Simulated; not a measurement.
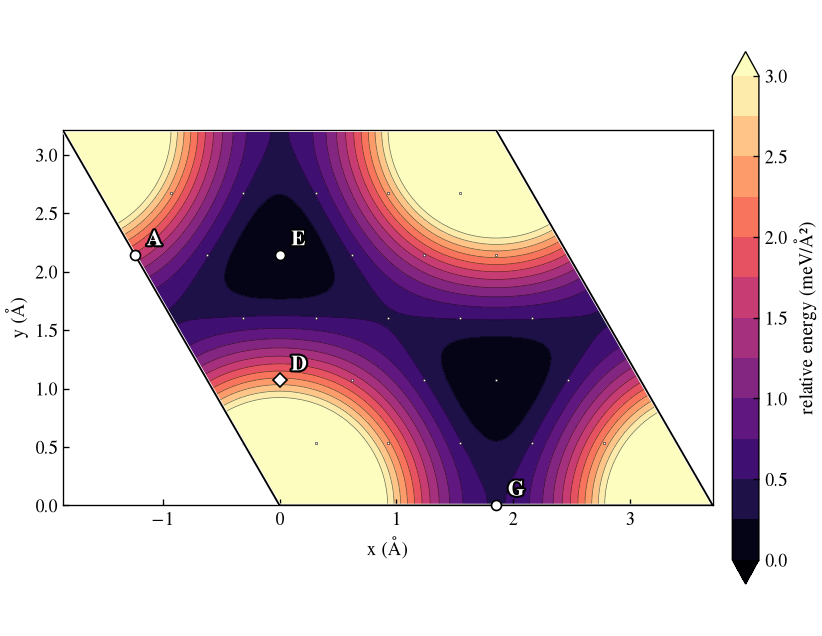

A bilayer of two PtSe₂ sheets (1T type), the upper one turned by 180 degrees about the normal (6 atoms in the cell). The upper layer of a bilayer is slid over the lower one; relaxed at each slide: nothing; the origin of the map has Se4 above Se3; the distance between the facing planes is held at 3.51 Å. Places are given modulo a cell vector. The map is drawn in real space over the plane of the slide. The grid has 6 × 6 points; 7 points were computed and 29 follow by symmetry. Energies are in meV/Å², from the lowest grid point. At a held distance the lowest stacking need not be the one that binds best once the distance relaxes. Theory: DFT PBE+D3(BJ), scalar-relativistic, plane waves, PAW. Settings: cutoff 420 eV, k-mesh 9×9×1, gaussian smearing 0.05 eV, no spin polarisation.

Drawn: filled contours, dots at the grid points, the outline of one cell of the plane, one colour for all values above the top of the scale, lettered points. Between grid points the surface is interpolated.

What kind of point is each of A, D, E, G: minimum, saddle, maximum or slope?

A: on a slope; D: on a slope; E: minimum; G: saddle point. (In these two coordinates alone; a stationary point may lie a little off the grid point.)

Rank the lettered points by energy, lowest first.

E (0.00 meV/Å²), G (0.48 meV/Å²), A (1.69 meV/Å²), D (2.34 meV/Å²).

PAW datasets: the set soft_1.

Timing: a run of the calculation behind this (6 atoms in its input) needed 2.5 min (wall time) on 2 threads of Intel Xeon Platinum 8375C (Ice Lake). Command: `dft run input.yaml --threads 2 --pin off --max-ram 6144MiB --backend cpu --events-out ev --progress --plain --runs-dir out`. The host was shared, so the time is rough. The program was a development build.
